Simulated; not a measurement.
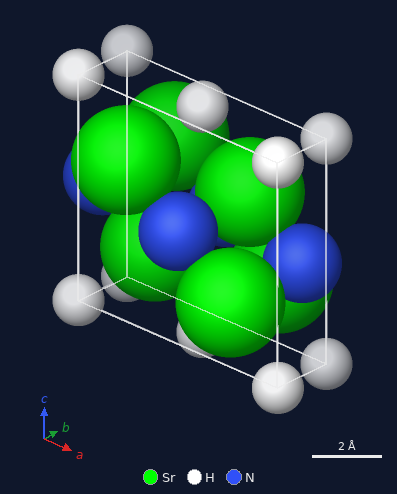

Space-filling drawing of the structure, looking slightly off an axis. One conventional unit cell is framed, with atoms on its boundary repeated.

Sr$_{2}$HN, space group C2/m (No. 12), a = 6.592 Å, b = 3.917 Å, c = 6.683 Å, α = 90.00°, β = 109.19°, γ = 90.00°. Origin of the cell: a structure listed in the Materials Project. The cell was then strained or its atoms displaced on purpose. The program was used for an electronic-structure calculation on it.

This one geometry was computed with an electronic-structure code (DFT, plane waves, PAW) at three levels of theory: r2SCAN, PBE and HSE06. It was relaxed with r2SCAN and then strained.

Q: How does the band gap change with the level of theory?

A: PBE: a gap of 1.82 eV, direct; r2SCAN: a gap of 2.09 eV, direct; HSE06: a gap of 2.68 eV, direct.

Q: Collect the results in a table.

A:
| level | cutoff (eV) | k-mesh of the run's cell | gap (eV) | pressure (GPa) |
| --- | --- | --- | --- | --- |
| r2SCAN | 500 | 8×8×8 | 2.09 | -1.4 |
| PBE | 420 | 8×8×8 | 1.82 | -0.7 |
| HSE06 | 420 | 6×6×6 | 2.68 | -1.7 |

Gaps are taken on the k-mesh, the band path or extra points of each run.

Wall-clock times with 4 atoms in the input: PBE single point, 6.4 s; r2SCAN single point, 17 s; HSE06 single point, 3.4 min. They ran on 4 threads of Arm Neoverse N1. Each time covers all that its run computed. The hosts were shared, and the program was a development build.
